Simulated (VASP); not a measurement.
System: Cu3SbS4, space group I-42m (No. 121), 8 atoms in the primitive cell; a = 5.391 Å, c = 10.763 Å (tetragonal axes). A Hubbard U on Cu d is varied. Level of theory: PBE, VASP PAW PBE potentials, release 64 (Sb, Cu, S), no spin polarisation, no spin-orbit coupling, 5×5×5 k mesh, 520 eV cutoff; code VASP 6.6.1.

### How will the gap change from U = 0 to 8 eV?

At U = 0 eV there is no gap on the mesh; one opens between U = 2 and 3 eV and reaches 0.46 eV at U = 8 eV. It grows by about 0.08 eV for each eV of U.

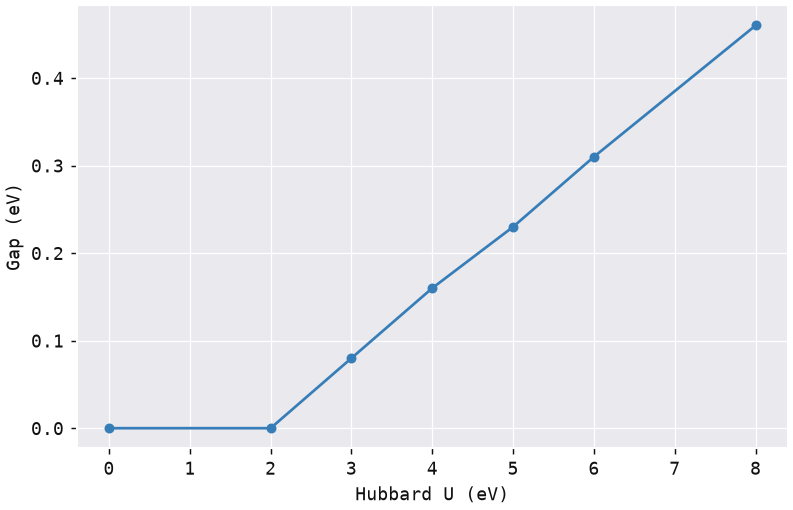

Band gap on the k mesh against U.

```csv
U (eV),gap (eV)
0,none
2,none
3,0.08
4,0.16
5,0.23
6,0.31
8,0.46
```

Spin-orbit coupling is left out, which matters for Sb. An odd mesh through Γ misses points on the zone boundary, where band edges often lie. Gaps under 0.10 eV are within the smearing. The size of a U depends on the program's projectors, so values don't carry over to other programs.

Wall time of the runs with 8 atoms in the input: PBE+U single point (6 runs), 2 to 5.3 min each; PBE single point, 3 min. They ran on one MPI rank of Intel Xeon 6975P-C (Granite Rapids). Each time covers all that its run computed. The hosts were shared with other jobs, which can slow a run.
